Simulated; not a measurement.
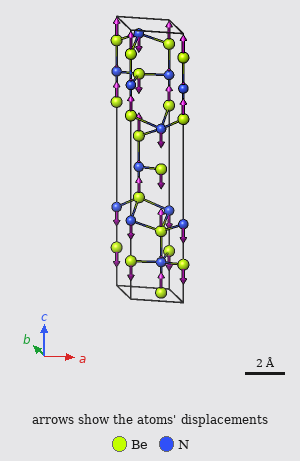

Normal modes of a crystal of Be$_{3}$N$_{2}$, space group R3m (No. 160), at the zone centre. The optical levels lie at 355 (×2), 402, 471 (×2), 596 (×2), 705, 841, 928, 938 (×2) cm⁻¹. One mode is drawn. The purple arrows give the relative displacements of the atoms. The picture is a ball-and-stick view of the conventional cell (3 times the calculation's cell), seen slightly off an axis. Lengths and directions refer to the drawn axes.

Computed with DFT PBEsol, scalar-relativistic, plane waves, PAW. Settings: plane-wave cutoff 420 eV; k-point mesh 9 × 9 × 9; occupations fixed; no spin polarisation.

Frequencies are those without the non-analytic (LO–TO) term.

Which of these frequencies is the drawn mode's?

Answer. The level at 705 cm⁻¹. This is the A₁ mode, optical level 5 of 8, counted from below, infrared- and Raman-active by symmetry. All motion is along c; the kinetic energy is shared as Be 69 %, N 31 %. Its infrared intensity is 10 (D/Å)²/amu.

Time and hardware: the PBEsol phonon run behind this took 3.2 min of wall time on one thread (processor not recorded). The program was a development build.
